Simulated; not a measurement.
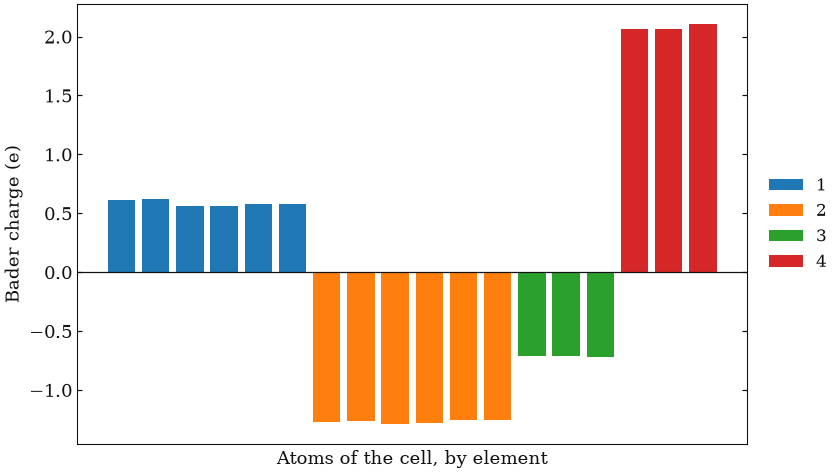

Bader charges of the atoms (positive: electrons lost).

System: GdH2ClO2 (amorphous cell), 18 atoms in the cell; a = 6.06 Å, b = 6.06 Å, c = 6.06 Å, α = 90.00°, β = 90.00°, γ = 90.00°.

Level of theory: DFT PBEsol, scalar-relativistic, plane waves, PAW, spin-polarised, 2×2×2 k mesh, 420 eV cutoff, Gaussian smearing of 0.05 eV.

Question: Which number is which element?

Answer: 1 is H; 2 is O; 3 is Cl; 4 is Gd. The Bader charges are Gd +2.08 e, H from +0.56 to +0.62 e, Cl −0.71 e and O −1.27 e.

The run may have settled in a state above the lowest, so this need not be the ground state. The atoms aren't at rest in this cell (largest force 0.3 eV/Å), so the relaxed material can differ. Spin-orbit coupling is left out, which matters for Gd.

The PBEsol single point behind this (18 atoms in its input) needed 28 s of wall time on 8 threads of Arm Neoverse V2, with a peak memory of 1.6 GiB. The host was shared with other jobs. The program was a development build.
